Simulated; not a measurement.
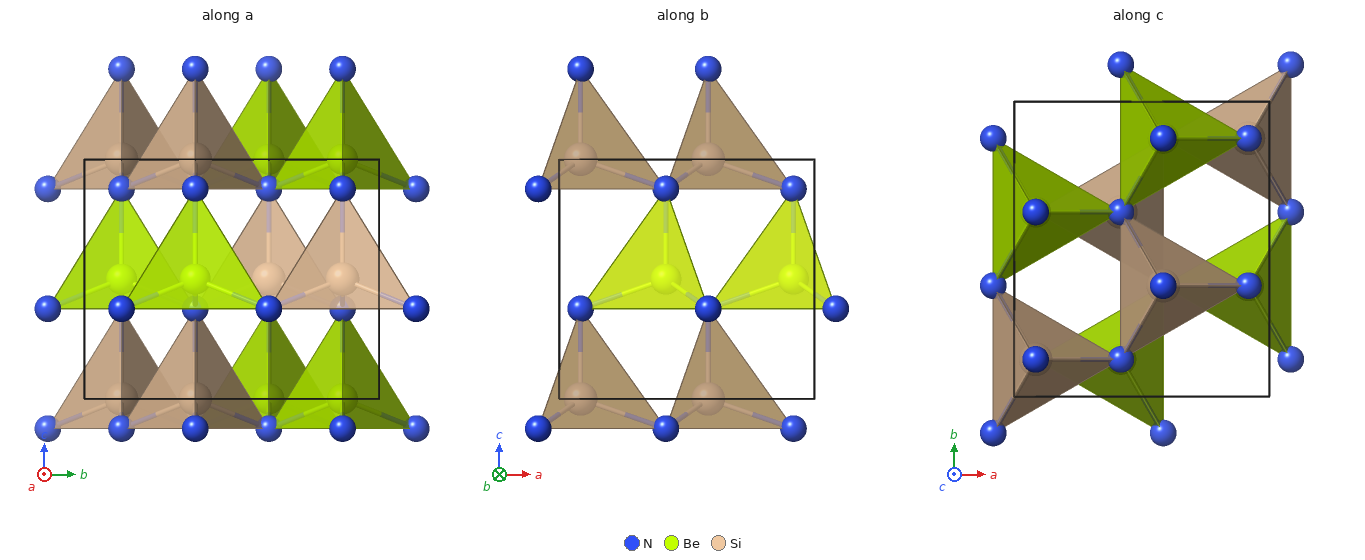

We look at a polyhedral model of the crystal along the a axis, along the b axis and along the c axis. One conventional unit cell is framed, with atoms on its boundary repeated. Some neighbours outside the box are added.

The cell is given by a = 4.993 Å, b = 5.765 Å, c = 4.689 Å, α = 90.00°, β = 90.00°, γ = 90.00°.

Sticks join Be–N up to 2.17 Å, N–Si up to 2.11 Å (cut-off distances).

The composition is BeSiN2.

**Determine the space group.**

Pna2_1 (No. 33), with N on 4a, Be on 4a, N on 4a and Si on 4a.

**Describe the coordination of Si.**

Each Si has four N in a tetrahedral arrangement at about 1.8 Å.

**How many neighbours does N have, and of what kind?**

Two Be and two Si in a tetrahedral arrangement (about 1.8 Å to Be, 1.8 Å to Si).

**What are the polyhedra, and do they share corners, edges or faces?**

The polyhedra are BeN4 tetrahedra and SiN4 tetrahedra; they share corners.

Shown is a structure as deposited in the Crystallography Open Database, scaled to 101.0 % of the listed volume, as it stood before any relaxation. It was the input of a calculation with the program.

The run behind this (16 atoms in its input) took 5.5 min (wall time) on one thread (processor not recorded). The program was a development build.
